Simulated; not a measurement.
## What a change does: single-point calculation on TiRh

System: TiRh (Pmm2, 2 atoms in the cell).
Method of the first run: DFT r2SCAN, scalar-relativistic, plane waves, PAW, no spin polarisation.

The structure derives from an entry of the Crystallography Open Database. Text and figures count atoms from 1; the logs count them from 0 in places.

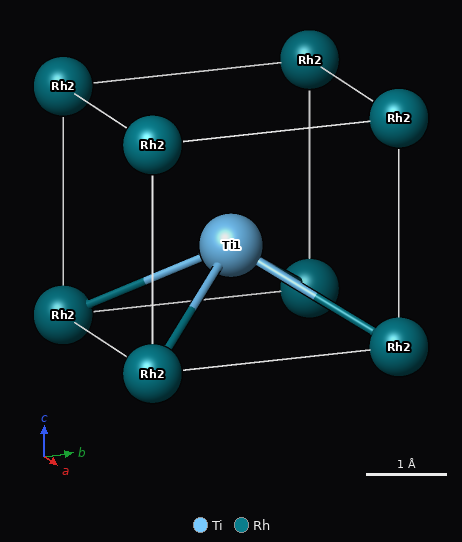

**Figure 1.** The input geometry (ball-and-stick view of the cell of the calculation, set on other vectors, seen slightly off an axis; atoms are numbered from 1 in the order of the input). An atom can appear more than once, as a periodic image.

## Input, the first run
```yaml
crystal:
  lattice:
    - [2.988, 0.0, 0.0]
    - [0.0, 2.988, 0.0]
    - [0.0, 0.0, 3.35]
  atoms:
    - { symbol: Ti, position: [0.5, 0.625502008, 0.5] }
    - { symbol: Rh, position: [0.0, 0.0, 0.0] }
basis:
  ecutwfc: 500
kpoints:
  mp_grid: { grid: [16, 16, 14] }
hamiltonian:
  xc: r2scan
scf:
  occupations: { method: gaussian, width: 0.15 }
output:
  forces: true
  stress: true
  eigenvalues: true
```

Launched with:
```bash
dft run input.yaml --threads 1 --pin off --max-ram 2560MiB --backend cpu --events-out ev --progress --plain --runs-dir out
```

Hardware: 1 thread of Arm Neoverse V2, 24 GiB of memory available, shared host.

## Output, shortened to warnings, some set-up lines, iterations and results (the first run)
```
Basis set: ecut = 500 eV, 757 PW (Γ), exchange–correlation on 96×96×100 points (64 copies of the dense FFT grid, shifted against one another)
Symmetry: 4 space group operations
k-points: 648 of 3584 (time reversal used)
Initial density: superposition of atomic densities (neutral atoms: chi_scale 0, normalization atom), corrected by the library's trained network
[...]
SCF iter   1: F=—  HF=-8921.014656 eV  |F-HF|=—  |Δ(HF+E_count)|=         —  Δρ=2.58e-2  dr2=3.13e-1  dr2_τ=3.07e-2  ethr=1.77e-3  ⟨swp⟩=4.2  Hψ=48081  notcnv=0
SCF iter   2: F=—  HF=-8921.022726 eV  |F-HF|=—  |Δ(HF+E_count)|=   8.07e-3  Δρ=1.88e-2  dr2=1.21e-1  dr2_τ=2.37e-2  ethr=1.08e-3  ⟨swp⟩=2.0  Hψ=20027  notcnv=0  defer=17
SCF iter   3: F=—  HF=-8921.015809 eV  |F-HF|=—  |Δ(HF+E_count)|=   6.92e-3  Δρ=3.92e-3  dr2=3.33e-3  dr2_τ=2.02e-4  ethr=4.16e-4  ⟨swp⟩=2.2  Hψ=16243  notcnv=0  defer=17
SCF iter   4: F=—  HF=-8921.016800 eV  |F-HF|=—  |Δ(HF+E_count)|=   9.91e-4  Δρ=3.36e-3  dr2=3.32e-3  dr2_τ=3.40e-4  ethr=1.15e-5  ⟨swp⟩=2.0  Hψ=16391  notcnv=0  defer=17
SCF iter   5: F=—  HF=-8921.016865 eV  |F-HF|=—  |Δ(HF+E_count)|=   6.50e-5  Δρ=4.64e-4  dr2=1.86e-5  dr2_τ=3.32e-6  ethr=1.14e-5  ⟨swp⟩=1.6  Hψ=14638  notcnv=0  defer=17
SCF iter   6: F=—  HF=-8921.016889 eV  |F-HF|=—  |Δ(HF+E_count)|=   2.38e-5  Δρ=1.40e-4  dr2=7.83e-6  dr2_τ=4.49e-7  ethr=6.42e-8  ⟨swp⟩=3.0  Hψ=23077  notcnv=0  defer=17
SCF iter   7: F=—  HF=-8921.016889 eV  |F-HF|=—  |Δ(HF+E_count)|=   2.16e-7  Δρ=3.03e-5  dr2=1.99e-7  dr2_τ=1.10e-8  ethr=2.70e-8  ⟨swp⟩=1.6  Hψ=13021  notcnv=0  defer=17
SCF iter   8: F=-8921.016889 eV  HF=-8921.016889 eV  |F-HF|=5.80e-10  |Δ(HF+E_count)|=   6.53e-8  Δρ=6.23e-6  dr2=4.54e-9  dr2_τ=6.74e-10  ethr=3.45e-10  ⟨swp⟩=4.1  Hψ=38490  …
SCF 1 converged in 8 iterations: F = -8921.016889 eV  dr2 = 4.54e-9
SCF converged after 8 iterations
Free energy (F): -8921.016889 eV
Harris-Foulkes:  -8921.016889 eV  (|F-HF|=5.80e-10)
Internal energy: -8920.992649 eV  (E = F + TS)
E sigma→0 (E₀):  -8921.004769 eV
Entropy (-TS):   -0.024239 eV (-12.120 meV/atom)
Fermi energy:    18.444606 eV
--- Per-component energies (eV) ---
  E_band       = -290.560073
  E_kinetic    = 848.278321
  E_local      = -2521.046248  (includes V_loc(G=0)·N_el)
  E_nonlocal   = 361.990190
  E_hartree    = 946.911845
  E_xc         = -311.076384
  E_vxc        = -449.513268  (∫ρ·V_xc dr)
  E_paw        = -4661.008567  (= ΣΔE_a)
  E_vpaw       = -454.996672  (= ΣTr[D̂ρ^β])
  E_aug_tail   = 0.000749  (compensation charges beyond the density's cutoff)
  E_vtau       = 30.904447  (kinetic-family band-sum trace: ∫τ·v_τ [+ j·A + Jᵃ·Aᵃ] dr)
  E_ewald      = -3584.419138
  E_core_change = -0.623417  (= ΣΔE_core)
  E_smearing   = -0.024239  (= −TS)
  E_closure    = -0.000000  (closes the sum)
  Σ components = -8921.016889   (vs F -8921.016889, Δ=0.00e0)
--- Forces (eV/Å), atoms counted from 1 ---
  atom   1  Ti     0.00000000    -1.01518609     0.00000000
  atom   2  Rh     0.00000000     1.01509964     0.00000000
  max |Σ_I F_I| component: 8.65e-5 eV/Å
--- Stress (GPa, compression-positive) ---
        6.292953       0.000000       0.000000
        0.000000      -2.543520       0.000000
        0.000000       0.000000       7.752266
  P = ⅓ Tr σ = 3.8339 GPa (38.339 kbar)
```

The second run used a changed input.

## The two runs side by side

| quantity | the first run | the second run |
| --- | --- | --- |
| outcome | converged | converged |
| free energy per atom (eV) | −4460.5084 | −4460.4322 |
| energy per atom, smearing taken to zero (eV) | −4460.5024 | −4460.4280 |
| gap on the mesh (eV) | 0.00 | 0.00 |
| pressure (GPa) | 3.83 | 8.07 |
| largest force (eV/Å) | 1.015 | 1.512 |
| SCF iterations | 8 | 8 |
| irreducible k-points | 648 | 648 |
| plane waves at Γ | 757 | 757 |
| wall time (shared host) | 62 s | 65 s |

What was changed in the input?

The change (lines with − go, lines with + come):
```diff
-    - { symbol: Ti, position: [0.5, 0.625502008, 0.5] }
+    - { symbol: Ti, position: [0.5, 0.3326639893, 0.5] }
```

With the same functional and potentials, the second run lies 76.3 meV per atom higher. The pressure goes from 3.83 to 8.07 GPa. The largest force goes from 1.015 to 1.512 eV/Å. The number of SCF iterations is the same.

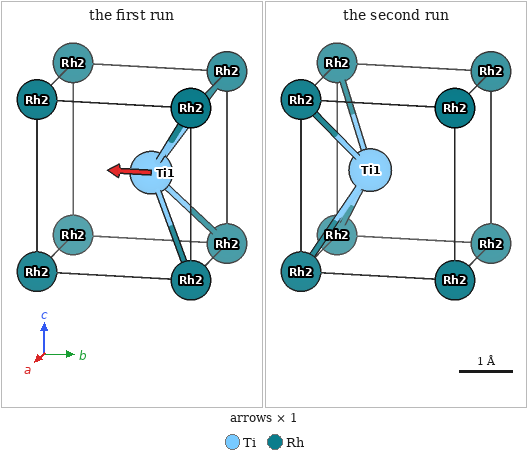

**Figure 2.** The two input geometries at one scale (ball-and-stick view of the cell of the calculation, seen slightly off an axis). The red arrows on the first give the shifts of the atoms relative to the cell, at true length. The atom that moves furthest is Ti1 (0.87 Å). Rh stays in place. The cell doesn't change. Among the contacts that change: Ti1–Rh2 2.508 → 3.002 Å.

## Output, shortened to warnings, some set-up lines, iterations and results (the second run)
```
Basis set: ecut = 500 eV, 757 PW (Γ), exchange–correlation on 96×96×100 points (64 copies of the dense FFT grid, shifted against one another)
Symmetry: 4 space group operations
k-points: 648 of 3584 (time reversal used)
Initial density: superposition of atomic densities (neutral atoms: chi_scale 0, normalization atom), corrected by the library's trained network
[...]
SCF iter   1: F=—  HF=-8920.853145 eV  |F-HF|=—  |Δ(HF+E_count)|=         —  Δρ=2.43e-2  dr2=2.66e-1  dr2_τ=3.30e-2  ethr=1.77e-3  ⟨swp⟩=4.3  Hψ=48200  notcnv=0
SCF iter   2: F=—  HF=-8920.866931 eV  |F-HF|=—  |Δ(HF+E_count)|=   1.38e-2  Δρ=1.56e-2  dr2=7.64e-2  dr2_τ=1.76e-2  ethr=9.16e-4  ⟨swp⟩=2.0  Hψ=20129  notcnv=0  defer=20
SCF iter   3: F=—  HF=-8920.863194 eV  |F-HF|=—  |Δ(HF+E_count)|=   3.74e-3  Δρ=3.91e-3  dr2=3.36e-3  dr2_τ=2.03e-4  ethr=2.63e-4  ⟨swp⟩=2.6  Hψ=18682  notcnv=0  defer=20
SCF iter   4: F=—  HF=-8920.864222 eV  |F-HF|=—  |Δ(HF+E_count)|=   1.03e-3  Δρ=3.15e-3  dr2=2.82e-3  dr2_τ=3.04e-4  ethr=1.16e-5  ⟨swp⟩=2.0  Hψ=16187  notcnv=0  defer=20
SCF iter   5: F=—  HF=-8920.864299 eV  |F-HF|=—  |Δ(HF+E_count)|=   7.74e-5  Δρ=1.34e-3  dr2=4.43e-4  dr2_τ=1.30e-5  ethr=9.74e-6  ⟨swp⟩=1.0  Hψ=12292  notcnv=0  defer=20
SCF iter   6: F=—  HF=-8920.864339 eV  |F-HF|=—  |Δ(HF+E_count)|=   4.00e-5  Δρ=2.94e-4  dr2=1.68e-5  dr2_τ=7.93e-7  ethr=1.53e-6  ⟨swp⟩=1.6  Hψ=14073  notcnv=0  defer=20
SCF iter   7: F=—  HF=-8920.864344 eV  |F-HF|=—  |Δ(HF+E_count)|=   4.91e-6  Δρ=4.69e-5  dr2=4.06e-7  dr2_τ=1.65e-8  ethr=5.78e-8  ⟨swp⟩=2.6  Hψ=19407  notcnv=0  defer=20
SCF iter   8: F=-8920.864344 eV  HF=-8920.864344 eV  |F-HF|=8.84e-10  |Δ(HF+E_count)|=   2.02e-7  Δρ=5.72e-6  dr2=4.63e-9  dr2_τ=5.23e-10  ethr=3.45e-10  ⟨swp⟩=5.1  Hψ=54120  …
SCF 1 converged in 8 iterations: F = -8920.864344 eV  dr2 = 4.63e-9
SCF converged after 8 iterations
Free energy (F): -8920.864344 eV
Harris-Foulkes:  -8920.864344 eV  (|F-HF|=8.84e-10)
Internal energy: -8920.847731 eV  (E = F + TS)
E sigma→0 (E₀):  -8920.856037 eV
Entropy (-TS):   -0.016614 eV (-8.307 meV/atom)
Fermi energy:    18.422321 eV
--- Per-component energies (eV) ---
  E_band       = -291.058611
  E_kinetic    = 849.843372
  E_local      = -2554.716624  (includes V_loc(G=0)·N_el)
  E_nonlocal   = 362.658878
  E_hartree    = 962.966149
  E_xc         = -311.358379
  E_vxc        = -449.948661  (∫ρ·V_xc dr)
  E_paw        = -4661.495474  (= ΣΔE_a)
  E_vpaw       = -455.773071  (= ΣTr[D̂ρ^β])
  E_aug_tail   = 0.000781  (compensation charges beyond the density's cutoff)
  E_vtau       = 30.942554  (kinetic-family band-sum trace: ∫τ·v_τ [+ j·A + Jᵃ·Aᵃ] dr)
  E_ewald      = -3568.123016
  E_core_change = -0.623417  (= ΣΔE_core)
  E_smearing   = -0.016614  (= −TS)
  E_closure    = 0.000000  (closes the sum)
  Σ components = -8920.864344   (vs F -8920.864344, Δ=0.00e0)
--- Forces (eV/Å), atoms counted from 1 ---
  atom   1  Ti     0.00000000     1.51212696     0.00000000
  atom   2  Rh     0.00000000    -1.51202065     0.00000000
  max |Σ_I F_I| component: 1.06e-4 eV/Å
--- Stress (GPa, compression-positive) ---
       11.594571       0.000000       0.000000
        0.000000      -0.867505       0.000000
        0.000000       0.000000      13.489784
  P = ⅓ Tr σ = 8.0723 GPa (80.723 kbar)
```
